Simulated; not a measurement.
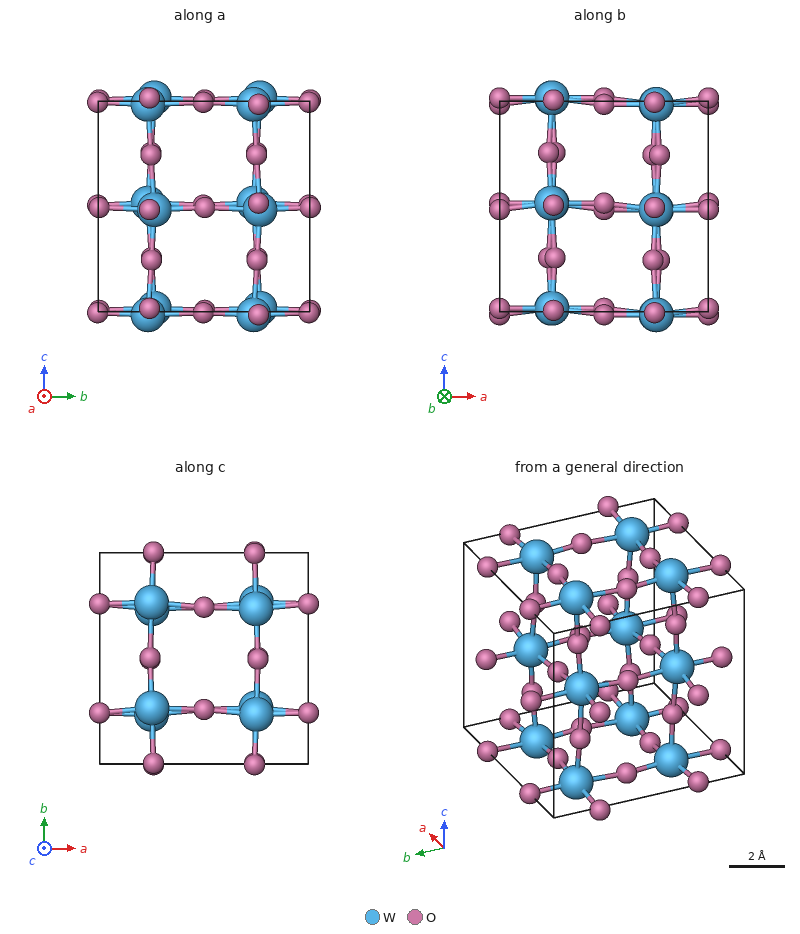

The figure gives a ball-and-stick picture of the atoms, viewed along the a axis, along the b axis, along the c axis and from a general direction. The outline marks the conventional unit cell.

The lattice constants are a = 7.68 Å, b = 7.76 Å, c = 7.73 Å, α = 90.00°, β = 90.00°, γ = 90.00°.

The composition is WO3.

What are the neighbours of W?

Each W has six O in a distorted octahedral arrangement at about 1.9 to 2.0 Å.

Which atoms are bonded to O?

Two W in a nearly linear arrangement at about 1.9 to 2.0 Å.

Describe the bonded network.

The bonds build a three-dimensional framework.

The cell started as a structure listed in the Materials Project. Earlier steps of the study may have refined or changed the cell and positions. A calculation with the program used it as input.

At this level of theory the cell isn't at rest (stretched, at -6 GPa and force components up to 0.8 eV/Å), so its distances can differ from those at equilibrium, the more so the softer the solid.

The run behind this (32 atoms in its input) took 52 s on one thread of Arm Neoverse V2. The command was `dft run input.yaml --threads 1 --pin off --max-ram 2560MiB --backend cpu --events-out ev --progress --plain --runs-dir out`. The host was shared, and the program was a development build.
